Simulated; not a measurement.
## ZnAu: band-structure calculation

System: ZnAu (Pm-3m, 2 atoms in the cell).
Method: DFT, PBEsol, PAW with the program's default frozen-core files, scalar-relativistic, no spin polarisation.

The structure derives from an entry of the Crystallography Open Database. It belongs to a series of runs on one base structure; here: functional pbesol, PAW files. Figures and captions count atoms from 1; the log counts them from 0 in places.

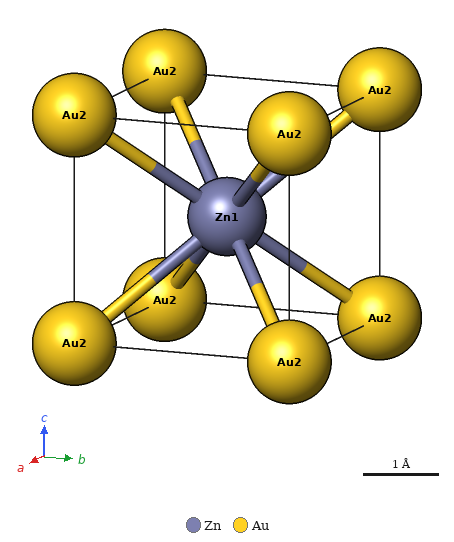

The input geometry (ball-and-stick view of the cell of the calculation, seen slightly off an axis; atoms are numbered from 1 in the order of the input). An atom can appear more than once, as a periodic image.

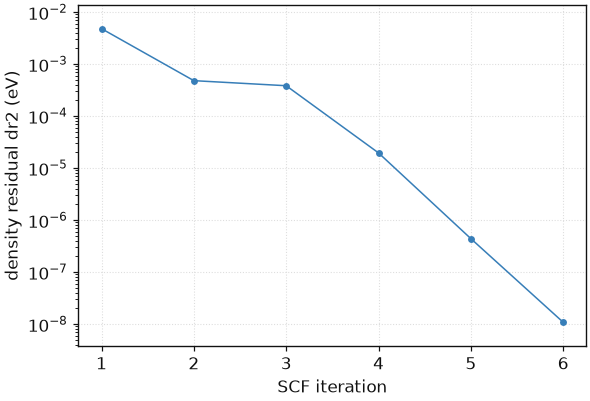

Convergence of the self-consistent field: density residual dr2 against the SCF iteration. The residual falls at every step.

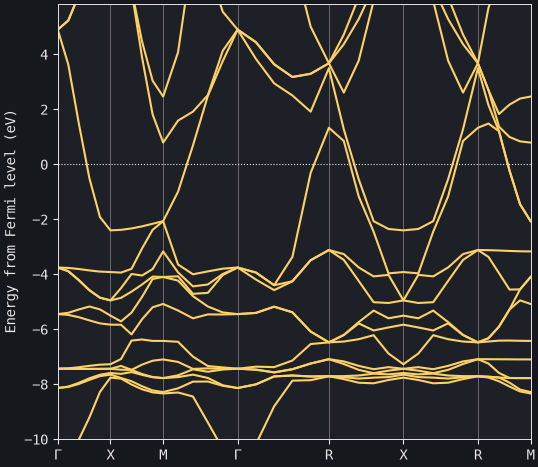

Band structure along Γ–X–M–Γ–R–X–R–M, with energies from the Fermi level. Bands cross the Fermi level: a metal at this level of theory.

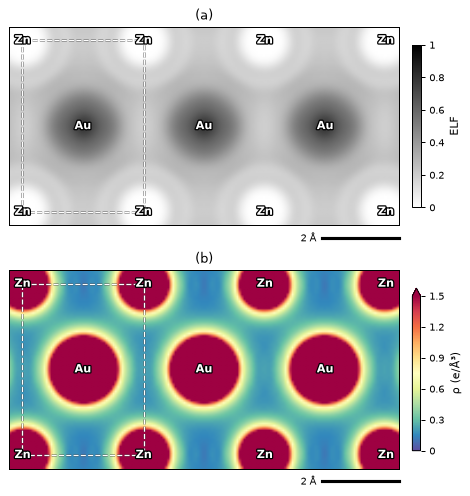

(a) electron localisation function; (b) valence charge density (pseudo) on the (11̄0) plane of the conventional cell. Atoms in the plane: Zn and Au. Zn–Au (2.73 Å): the density is about 0.3 e/Å³ at the midpoint; the ELF is about 0.30 at the midpoint; no shared electron pair. Away from the nuclei the density in this plane falls to 0.11 e/Å³ at its lowest. The strong features right at Au lie inside the PAW spheres (semicore, d or f shells) and say nothing about bonding. The plotted fields are those of the smooth pseudo-waves, so they aren't physical inside the PAW spheres.

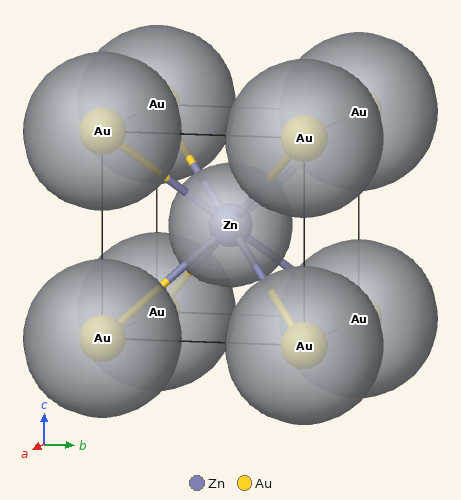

Isosurface of the valence electron density at 0.4 e/Å³ (grey), seen slightly off an axis. Sticks mark near contacts. The outline is the cell set on symmetry axes. At this value the density breaks into separate islands; it holds about 85 % of the electrons treated as valence (semicore included). It is pinched off along the Zn–Au (2.73 Å) contacts. On the grid the lowest density along these lines, outside the cores, is 0.27 e/Å³ (Zn–Au, 2.73 Å).

These pictures come from the run below.

**Input**
```yaml
crystal:
  lattice:
    - [3.147, 0.0, 0.0]
    - [0.0, 3.147, 0.0]
    - [0.0, 0.0, 3.147]
  atoms:
    - { symbol: Zn, position: [0.5, 0.5, 0.5] }
    - { symbol: Au, position: [0.0, 0.0, 0.0] }
kpoints:
  mp_grid: { grid: [13, 13, 13] }
  band_path:
    path:
      - [0.0, 0.0, 0.0]
      - [0.0, 0.5, 0.0]
      - [0.5, 0.5, 0.0]
      - [0.0, 0.0, 0.0]
      - [0.5, 0.5, 0.5]
      - [0.0, 0.5, 0.0]
      - [0.5, 0.5, 0.5]
      - [0.5, 0.5, 0.0]
    npoints: 5
scf:
  occupations: { method: fermi_dirac, width: 0.05 }
hamiltonian:
  xc: pbesol
  pseudopotentials: { kind: paw }
output:
  forces: true
  stress: true
  eigenvalues: true
  efg: { contact_densities: true }
  write_density: true
  write_potential: true
  elf: true
  volumetric_format: npy
```

Run as:
```bash
dft run input.yaml --threads 1 --pin off --max-ram 2048MiB --backend cpu --events-out ev --progress --plain --runs-dir out
```

**What the program printed**
```
Au: output.efg is read without spin–orbit coupling, which moves field gradients at and beside such atoms by some per cent and up to a factor of two; PAW files take it under magnetization.noncollinear and magnetization.spin_orbit
Engine: dft, aarch64-unknown-linux-gnu
Pseudopotentials: kind: paw
Pseudopotential: Zn, paw, valence charge 12, recommended cutoff 420 eV (normal), Zn.paw
Pseudopotential: Au, paw, valence charge 19, recommended cutoff 420 eV (normal), Au.paw
Functional definition: PBEsol
  exchange = pbesol_x
  correlation = pbesol_c
Crystal: 2 atoms, lattice volume = 31.167 Å³
Basis set: ecut = 420 eV, 619 PW (Γ), exchange–correlation on 48×48×48 points (8 copies of the dense FFT grid, shifted against one another)
Bands: 20, of which v1, the nominal top of the filled ones, is band 16 counted from 1 (15 counted from 0)
Symmetry: 48 space group operations
Space group: Pm-3m (ITA 221), of the structure as read, at distance tolerance 3.1e-5 Å
k-points: 84 of 2197
Non-local potential: Zn, projectors of the file, l = 0: 2, l = 1: 2, l = 2: 3, l = 3: 1
Non-local potential: Au, projectors of the file, l = 0: 3, l = 1: 2, l = 2: 2, l = 3: 1
PAW form: soft (Blöchl's): semilocal exchange-correlation on the pseudo side does not see the compensation charge
PAW frozen core: Zn, regenerated for the run's functional, and the local potential with it (the file was generated under x = pbe(κ = 0.804, μ = 0.2195149727645171), c = pbe(β = 0.06672455060314922))
PAW frozen core: Au, regenerated for the run's functional, and the local potential with it (the file was generated under x = pbe(κ = 0.804, μ = 0.2195149727645171), c = pbe(β = 0.06672455060314922))
PAW one-centre angular grid: Zn, 590 points (default); XC on 64 Gauss nodes
PAW one-centre angular grid: Au, 590 points (default); XC on 64 Gauss nodes
Initial density: superposition of atomic densities (neutral atoms: chi_scale 0, normalization atom), corrected by the library's trained network
Initial wavefunctions: pseudopotential atomic-orbital guess
Functional: x = pbesol(κ = 0.804, μ = 0.12345679012345678), c = pbesol(β = 0.046)
SCF iter   1: F=—  HF=-16288.450096 eV  |F-HF|=—  |Δ(HF+E_count)|=         —  Δρ=5.06e-3  dr2=4.78e-3  ethr=1.77e-3  ⟨swp⟩=5.4  Hψ=7111  notcnv=0
preconditioner: auto → none  [metal: Δε(μ)=0.070 eV  Ē_g=12.649 eV  σ=0.050 eV  W_gap=0.33  n_scr=6 (ndim 8)  ℏωp=31.9 eV  f_vac=0.000  D(μ)=0.83/eV (n_scr^D=6)  sad-step TF]
SCF iter   2: F=—  HF=-16288.449853 eV  |F-HF|=—  |Δ(HF+E_count)|=   2.42e-4  Δρ=1.43e-3  dr2=4.78e-4  ethr=1.54e-5  ⟨swp⟩=2.0  Hψ=3568  notcnv=0  defer=20
SCF iter   3: F=—  HF=-16288.449704 eV  |F-HF|=—  |Δ(HF+E_count)|=   1.49e-4  Δρ=1.30e-3  dr2=3.82e-4  ethr=1.54e-6  ⟨swp⟩=2.0  Hψ=2617  notcnv=0  defer=20
SCF iter   4: F=—  HF=-16288.449605 eV  |F-HF|=—  |Δ(HF+E_count)|=   9.97e-5  Δρ=3.82e-4  dr2=1.95e-5  ethr=1.23e-6  ⟨swp⟩=2.0  Hψ=2515  notcnv=0  defer=20
SCF iter   5: F=—  HF=-16288.449600 eV  |F-HF|=—  |Δ(HF+E_count)|=   5.26e-6  Δρ=7.54e-5  dr2=4.38e-7  ethr=6.30e-8  ⟨swp⟩=2.0  Hψ=2516  notcnv=0  defer=20
SCF iter   6: F=-16288.449600 eV  HF=-16288.449600 eV  |F-HF|=9.39e-10  |Δ(HF+E_count)|=   8.91e-7  Δρ=1.12e-5  dr2=1.08e-8  ethr=3.23e-10  ⟨swp⟩=9.2  Hψ=11725  notcnv=0
SCF 1 converged in 6 iterations: F = -16288.449600 eV  dr2 = 1.08e-8
  Residual-converged pass: ⟨swp⟩=1.1  Hψ=2021  notcnv=0  max |occ|·‖R‖ = 7.0e-9 eV (tolerance 1.0e-8 eV)  dr2=1.08e-8  dr2_onsite=2.00e-9  max |Δocc| = 1.2e-10
  greatest PAW one-centre occupation: 1.001 electrons in one spin orbital (limit 2), on the Au atom at site 1 (counted from 0), in its partial waves of l = 0
NSCF: frozen V_eff on 36 k-points
SCF converged after 6 iterations
Free energy (F): -16288.449600 eV
Harris-Foulkes:  -16288.449600 eV  (|F-HF|=9.39e-10)
Internal energy: -16288.443322 eV  (E = F + TS)
E sigma→0 (E₀):  -16288.446461 eV
Entropy (-TS):   -0.006278 eV (-3.139 meV/atom)
Fermi energy:    16.916622 eV
--- Per-component energies (eV) ---
  E_band       = -171.861746
  E_kinetic    = 736.166383
  E_local      = -3253.761972  (includes V_loc(G=0)·N_el)
  E_nonlocal   = 690.523899
  E_hartree    = 1370.853619
  E_xc         = -363.165312
  E_vxc        = -328.335591  (∫ρ·V_xc dr)
  E_paw        = -11355.451801  (= ΣΔE_a)
  E_vpaw       = -758.167184  (= ΣTr[D̂ρ^β])
  E_aug_tail   = 0.000951  (compensation charges beyond the density's cutoff)
  E_ewald      = -4114.715922
  E_core_change = 1.106834  (= ΣΔE_core)
  E_smearing   = -0.006278  (= −TS)
  E_closure    = -0.000000  (closes the sum)
  Σ components = -16288.449600   (vs F -16288.449600, Δ=0.00e0)
--- Forces (eV/Å), atoms counted from 1 ---
  atom   1  Zn     0.00000000     0.00000000     0.00000000
  atom   2  Au    -0.00000000     0.00000000     0.00000000
  max |Σ_I F_I| component: 5.42e-29 eV/Å
--- Stress (GPa, compression-positive) ---
       -2.403937      -0.000000       0.000000
       -0.000000      -2.403937       0.000000
        0.000000       0.000000      -2.403937
  P = ⅓ Tr σ = -2.4039 GPa (-24.039 kbar)
--- PAW observables at the nuclei: V_zz in 10²¹ V/m², potentials from the cell's mean, atoms counted from 1 ---
  atom   1  Zn V_zz =    +0.000000   η = 0.0000   by run symmetry: forbidden
            electrostatic potential = -3953.394939 V   contact ρ = 166269.017263 e/Å³
  atom   2  Au V_zz =    +0.000000   η = 0.0000   by run symmetry: forbidden
            electrostatic potential = -16458.093793 V   contact ρ = 13062264.735872 e/Å³
--- Band table (eV; the first three rows and the last of 84) ---
  k-point 0: bands = ["-89.3362", "-40.7060", "-40.7060", "-40.7060", "6.2116", "8.7792", "8.7792", "9.4813", "9.4813", "9.4813", "11.4682", "11.4682", "13.1629", "13.1629", "13.1629", "21.8164", "21.8164", "21.8164", "25.7098", "28.9471"]
  k-point 1: bands = ["-89.3362", "-40.7083", "-40.7058", "-40.7058", "6.3170", "8.8027", "8.8110", "9.4801", "9.4801", "9.4903", "11.4506", "11.4968", "13.0816", "13.0816", "13.1539", "20.9886", "22.0160", "22.0160", "26.2271", "28.8357"]
  k-point 2: bands = ["-89.3360", "-40.7148", "-40.7053", "-40.7053", "6.6280", "8.8701", "8.8981", "9.4772", "9.4772", "9.5153", "11.3997", "11.5756", "12.8671", "12.8671", "13.1287", "19.3988", "22.5854", "22.5854", "26.8201", "28.5364"]
  k-point 83: bands = ["-89.3334", "-40.7392", "-40.7392", "-40.7392", "9.1763", "9.2053", "9.2053", "9.7929", "9.7929", "10.4400", "10.5123", "10.5123", "13.7399", "13.7399", "18.2965", "19.1393", "20.4999", "20.4999", "21.2451", "22.9967"]
```

**File rho_z.tsv**
```
# z_ang	rho[e/angstrom^3]
# format = dft-planar-average/11
# lattice	3.147000000	0.000000000	0.000000000
# lattice	0.000000000	3.147000000	0.000000000
# lattice	0.000000000	0.000000000	3.147000000
# sites	2
# site	30	1.573500000	1.573500000	1.573500000
# site	79	0.000000000	0.000000000	0.000000000
0.000000	1.759855e0
0.131125	1.680077e0
0.262250	1.468070e0
0.393375	1.182713e0
0.524500	8.883102e-1
0.655625	6.367111e-1
0.786750	4.672775e-1
0.917875	4.023052e-1
1.049000	4.411003e-1
1.180125	6.175276e-1
1.311250	9.870116e-1
1.442375	1.448582e0
1.573500	1.672438e0
1.704625	1.448582e0
1.835750	9.870116e-1
1.966875	6.175276e-1
2.098000	4.411003e-1
2.229125	4.023052e-1
2.360250	4.672775e-1
2.491375	6.367111e-1
2.622500	8.883102e-1
2.753625	1.182713e0
2.884750	1.468070e0
3.015875	1.680077e0
```

**Key numbers**

- outcome: converged
- space group (tolerance 0.01 Å): Pm-3m (221)
- electrons treated: 31
- free energy: −16288.4496 eV
- Fermi energy: 16.917 eV
- pressure: −2.40 GPa
- field gradient V_zz (10²¹ V/m²): zero at all sites
- electronic character: metal
- largest force (length of the vector): under 0.001 eV/Å
- hardware: 1 thread of Arm Neoverse V1, 24 GiB of memory available, shared host
- wall time: 7 s
- peak memory: 0.4 GiB

**Remarks**

The program warns: the field gradients leave out spin–orbit coupling. Spin–orbit coupling is left out, which matters for Au.
